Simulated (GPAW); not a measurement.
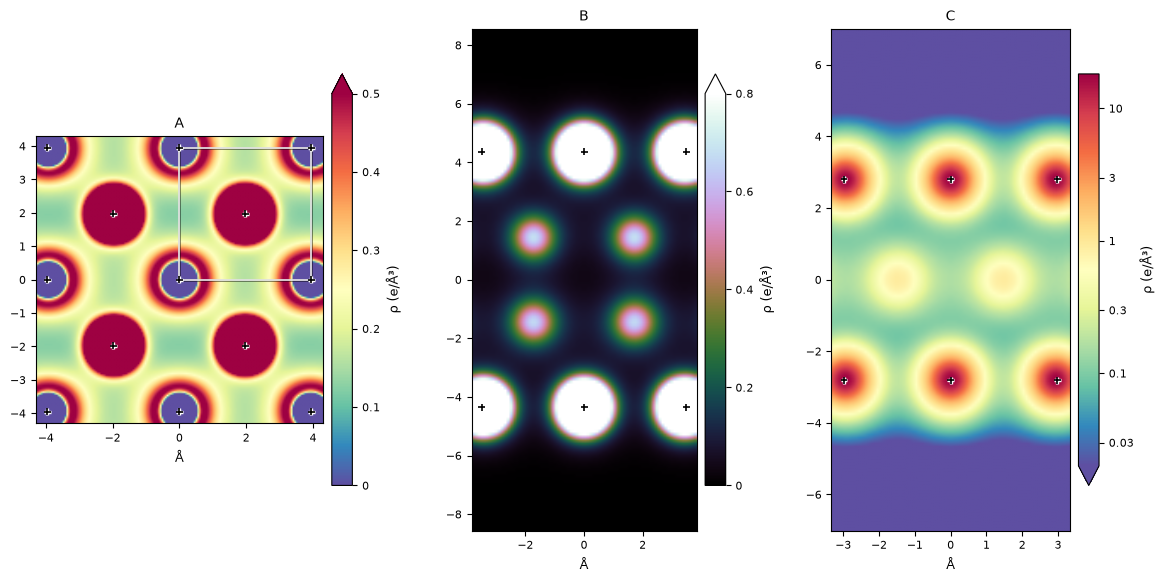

The valence electron density of 3 systems, each on a plane through atoms (crosses mark nuclei in the plane).

Method: Kohn-Sham DFT of a periodic cell, PBE, GPAW PAW data sets (gpaw-data 1.2.1) in GPAW.

System 1: TiGa, the (11̄0) plane of the conventional cell. Space group P4/mmm; a cell that goes back to a database of computed crystals (as listed there, or changed since), not necessarily the ambient phase; computed pressure about 3 GPa in this cell.

```
Ga Ti
1.0
     2.79596    0.00000    0.00000
     0.00000    2.79596    0.00000
     0.00000    0.00000    3.95289
Ga Ti
1 1
Direct
  0.00000 0.00000 0.00000
  0.50000 0.50000 0.50000
```

System 2: Cd (slab), the (010) plane of the calculation cell, a cut from vacuum to vacuum. 

```
Cd
1.0
     2.97887    0.00000    0.00000
    -1.48944    2.57978    0.00000
     0.00000    0.00000   20.61765
Cd
3
Direct
  0.33333 0.66667 0.36377
  0.66667 0.33333 0.50000
  0.33333 0.66667 0.63623
```

System 3: TlPb (slab), the (11̄0) plane of the calculation cell, a cut from vacuum to vacuum. 

```
CELL_PARAMETERS angstrom
3.48635 0.00000 0.00000
-1.74318 3.01927 0.00000
0.00000 0.00000 23.71983
ATOMIC_POSITIONS crystal
Tl 0.33333 0.66667 0.31619
Pb 0.66667 0.33333 0.43873
Tl 0.00000 0.00000 0.56127
Pb 0.33333 0.66667 0.68381
```

### Which map belongs to which system?

Panel A is system 1, TiGa: the plane holds Ga and Ti. Ti–Ga (2.80 Å): ρ is about 0.22 e/Å³ halfway. Panel B is system 3, TlPb: the plane holds Tl and Pb. Tl–Tl (3.49 Å): the density is about 0.11 e/Å³ at the midpoint. Panel C is system 2, Cd: the plane holds Cd. Cd–Cd (2.98 Å): ρ is about 0.2 e/Å³ halfway.

Run times: 3 timed runs behind this (PBE single point; inputs of 2 to 4 atoms) took 13 to 76 s of wall time each, on one thread of Arm Neoverse V1 or Arm Neoverse V2. The hosts were shared with other jobs.
